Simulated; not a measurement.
```xyz
35
Lattice="-3.9364 3.9364 -3.9364 7.8729 3.9364 0.0000 0.0000 -7.8729 -3.9364" Properties=species:S:1:pos:R:3 pbc="T T T"
Sr    0.0000    0.0000   -3.9364
Sr    0.0000    3.9364   -3.9364
Sr    0.0000   -3.9365   -3.9364
Sr    3.9364   -3.9364   -3.9364
Sr    3.9365    0.0000   -3.9364
Sr    3.9364    3.9365   -3.9364
Sr    0.0000    0.0000    0.0000
Ti    1.9682   -1.9682   -1.9682
Ti    1.9682    1.9682   -1.9682
Ti   -1.9682   -1.9683   -5.9047
Ti    1.9682   -1.9682   -5.9047
Ti    1.9683    1.9682   -5.9047
Ti    5.9046    1.9683   -1.9682
Ti   -1.9682    1.9682   -1.9682
O    -1.9682    0.0000   -5.9047
O     1.9682    0.0000   -1.9682
O    -1.9682   -3.9364   -5.9047
O     1.9682    3.9364   -1.9682
O     1.9683    0.0000   -5.9047
O     5.9046    0.0000   -1.9682
O     5.9047    3.9364   -1.9682
O    -1.9682    1.9682   -3.9364
O     1.9682   -5.9047   -3.9364
O    -1.9682   -1.9682   -3.9364
O     1.9682   -1.9683   -3.9364
O     1.9682    1.9683   -3.9364
O     1.9683    5.9047   -3.9364
O     5.9046   -1.9682   -3.9364
O     3.9364   -1.9682   -1.9682
O     3.9365    1.9682   -1.9682
O     0.0000   -1.9682   -5.9047
O     3.9364   -1.9682   -5.9047
O     3.9364    1.9682   -5.9047
O     0.0000   -1.9682   -1.9682
O     0.0000    1.9682   -1.9682
```

Space group Pm-3m; a cell that goes back to a database of computed crystals (as listed there, or changed since), not necessarily the ambient phase; computed without spin polarisation.

Theory: DFT PBE, scalar-relativistic, plane waves, PAW.

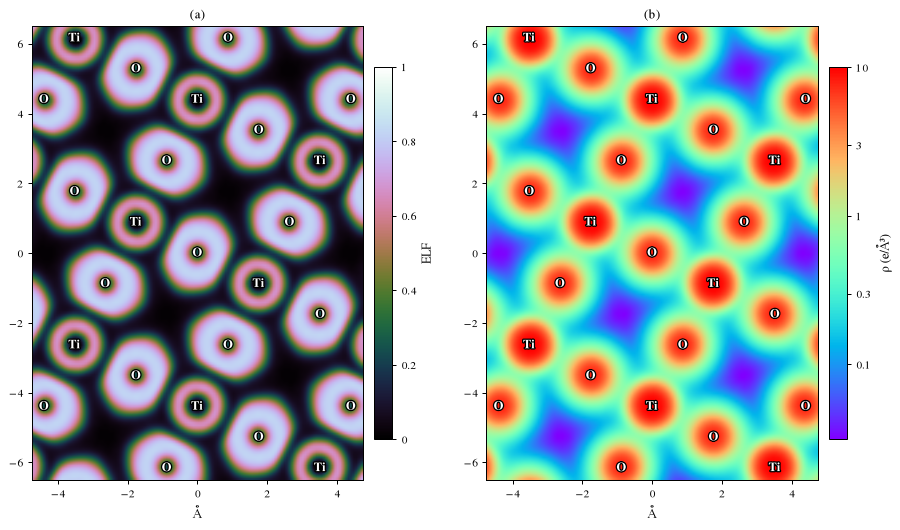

SrTiO3. (a) ELF; (b) valence charge density (pseudo) on the (101) plane of the calculation cell.

Question: Interpret the plot.

Answer:
- The plane passes through Ti and O nuclei.
- Ti–O (1.97 Å): ρ is about 0.68 e/Å³ halfway; the ELF peaks at about 0.80 in the valence shell of O, 0.6 Å from its nucleus, and is about 0.20 at the midpoint (no shared electron pair shows on this line).
- Between the atoms the lowest density in this plane is 0.03 e/Å³.
- The features right at Ti lie inside the PAW spheres, where the map follows smoothed inner orbitals and isn't to be read closely.

Cost: the PBE single point behind this (35 atoms in its input) needed 8.1 s of wall time on 8 threads of Arm Neoverse V1, with a peak memory of 2.1 GiB. Launch command: `dft run input.yaml --threads 8 --pin off --max-ram 16384MiB --backend cpu --events-out ev --progress --plain --runs-dir out`. The host was shared, so the time is rough. The program was a development build.
